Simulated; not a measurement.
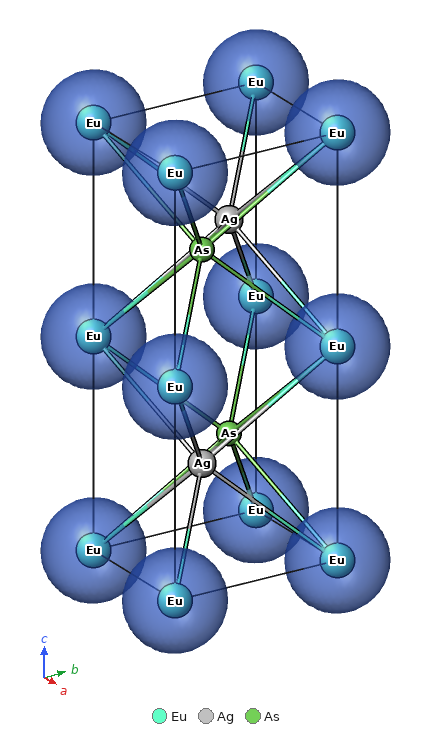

EuAgAs. Isosurfaces of the magnetisation density (up minus down) at +0.15 (blue) and −0.15 e/Å³ (red), seen slightly off an axis. Sticks mark near contacts.

Space group P6₃/mmc; no Hubbard U on the f states and no spin–orbit coupling; spin-polarised.

Theory: DFT PBE, scalar-relativistic, plane waves, PAW.

In a PAW calculation such maps are meaningful between the atoms, not at the nuclei.

### Where is the spin, and how is it ordered?

The spin density sits on Eu: +6.8 μB (×2) in one cell of 6 atoms, with smaller moments on other sites: As (up to −0.05 μB): parallel moments (a ferromagnetic arrangement) in this solution. The cell of the calculation (6 atoms) carries 14.0 μB of net spin moment. Only one sign reaches the isovalue.

The PBE cell relaxation behind this (6 atoms in its input) took 46 s of wall time on 8 threads of Arm Neoverse V1, with a peak memory of 1.1 GiB. The host was shared with other jobs. The program was a development build.
